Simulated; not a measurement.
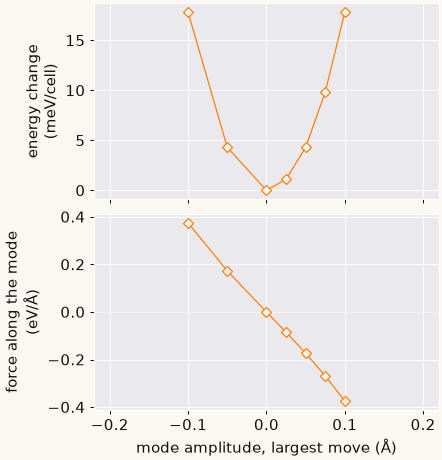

The picture above shows the energy change and force along the mode against mode amplitude for SnO₂, space group P4_2/mnm (No. 136).

Structure:
```
CELL_PARAMETERS angstrom
4.76022 0.00000 0.00000
0.00000 4.76022 0.00000
0.00000 0.00000 3.20057
ATOMIC_POSITIONS crystal
Sn 0.00000 0.00000 0.00000
Sn 0.50000 0.50000 0.50000
O 0.30589 0.30589 0.00000
O 0.19411 0.80589 0.50000
O 0.69411 0.69411 0.00000
O 0.80589 0.19411 0.50000
```

Displacement pattern for amplitude 1 (x, y, z for each atom, in the order of the cell):
```tsv
atom	x	y	z
Sn1	0.00	0.00	0.00
Sn2	0.00	0.00	0.00
O3	0.71	-0.71	0.00
O4	-0.71	-0.71	0.00
O5	-0.71	0.71	0.00
O6	0.71	0.71	0.00
```

How it was computed, with an electronic-structure code: a normal mode of the cell frozen into a crystal at growing amplitude, by plane-wave density functional theory with PAW datasets, free energies less that of the undisturbed cell; scalar-relativistic. Level: r2SCAN, no spin polarisation.

```csv
setting,value
wave cutoff,500 eV
k mesh,6×6×8
occupations,Gaussian
smearing width,0.05 eV
k shift,"(0, 0, 0) (mesh steps)"
start,relaxed
```

The points at mode amplitude −0.15, −0.05, 0.1 and 0.2 follow from computed ones by symmetry.

The points at mode amplitude −0.200 Å, −0.150 Å, 0.125 Å, 0.150 Å, 0.175 Å and 0.200 Å are left out of the plot. What values does the calculation give there?

| mode amplitude, largest move (Å) | energy change (meV/cell) | force along the mode (eV/Å) |
| --- | --- | --- |
| −0.200 | 82.3 | 0.97 |
| −0.150 | 42.6 | 0.63 |
| 0.125 | 28.6 | −0.49 |
| 0.150 | 42.6 | −0.63 |
| 0.175 | 60.3 | −0.79 |
| 0.200 | 82.3 | −0.97 |

Time and hardware: 9 of the runs behind this (r2SCAN single point; inputs of 6 atoms) took 7.9 to 12 s of wall time each (median 9.8 s), on 2 threads of Arm Neoverse V2 or Intel Xeon at 2.7 GHz. Launch command: `dft run input.yaml --threads 2 --pin off --max-ram 5120MiB --backend cpu --events-out ev --progress --plain --runs-dir out`. The hosts were shared with other jobs. The program was a development build.
